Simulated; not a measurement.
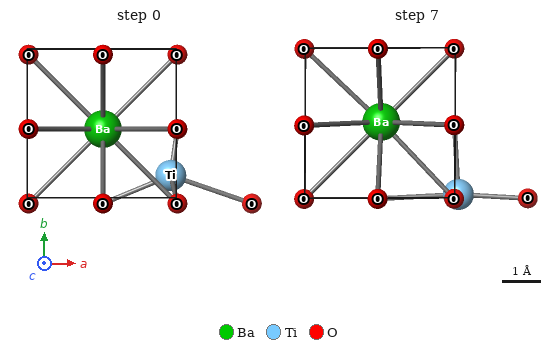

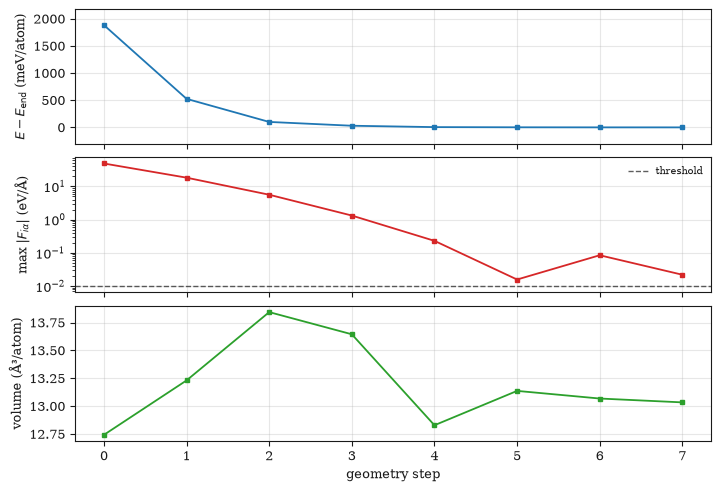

First and last geometry of a relaxation of solid BaTiO$_{3}$ (set up in P1), with the history of the run. The picture is a ball-and-stick view of the cell of the calculation, seen along the c axis.

Case: all Ti atoms moved 0.8 Å in one direction; relaxed back.

Level of theory: DFT r2SCAN, scalar-relativistic, plane waves, PAW.

Input
```yaml
crystal:
  lattice:
    - [3.9940382582, 0.0, 0.0]
    - [0.0, 3.9940382582, 0.0]
    - [0.0, 0.0, 3.9940382582]
  atoms:
    - { symbol: Ba, position: [0.5089436972, 0.4623032971, 0.4898142772] }
    - { symbol: Ti, position: [-0.0357747886, 0.1507868116, 0.0407428911] }
    - { symbol: O, position: [0.5089436972, -0.0376967029, -0.0101857228] }
    - { symbol: O, position: [0.0089436972, 0.4623032971, -0.0101857228] }
    - { symbol: O, position: [0.0089436972, -0.0376967029, 0.4898142772] }
basis:
  ecutwfc: 500
kpoints:
  mp_grid: { grid: [6, 6, 6] }
hamiltonian:
  xc: r2scan
scf:
  occupations: { method: gaussian, width: 0.05 }
output:
  forces: true
  stress: true
  eigenvalues: true
relax:
  adjacent_minimum: "off"
  f_tol: 0.01
  max_steps: 80
  cell: { stress_tol: 0.1 }
```

Launched with:
```bash
dft run input.yaml --threads 1 --pin off --max-ram 2560MiB --backend cpu --events-out ev --progress --plain --runs-dir out
```

> What do the curves and the structures tell?

The run was cut off at its time limit before the relaxation converged, so the last structure is only a point on the way. The energy falls by 1884 meV per atom in 7 geometry steps. The largest force component goes from 49 to 0.022 eV/Å. Pressure: 54.93 GPa at the start and 0.14 GPa at the end. Ti2 moves most relative to the cell: 0.62 Å along [1 −2 −1]. Largest moves by element: Ti 0.62 Å, Ba 0.18 Å, O 0.18 Å. The drawn cell changes as follows: a 3.994 → 4.024 Å (+0.7 %), b = c 3.994 → 4.025 Å (+0.8 %), α 90.0° → 90.2°, β 90.0° → 90.2°, γ 90.0° → 89.8°; the volume changes by +2.3 %. Some distances before and after: Ba1–Ti2 4.140 → 3.450 Å, Ba1–Ti2 (another image) 2.841 → 3.514 Å, Ti2–O4 1.273 → 1.869 Å, Ti2–O4 (another image) 2.763 → 2.167 Å. New near contacts form: Ti2–O4 (2.76 → 2.17 Å). Bond angles that change, for instance: Ti2–O3–Ti2 137.1° → 171.1°, O3–Ti2–O3 137.1° → 171.1°, O4–Ti2–O5 120.7° → 89.6°. Within 0.06 Å the space group is Cm at the start and R3m at the end; at a tighter tolerance it can be lower. The run took 20 min on 1 thread of AMD EPYC (Zen 3), with other jobs on the host, peak memory 0.57 GiB.
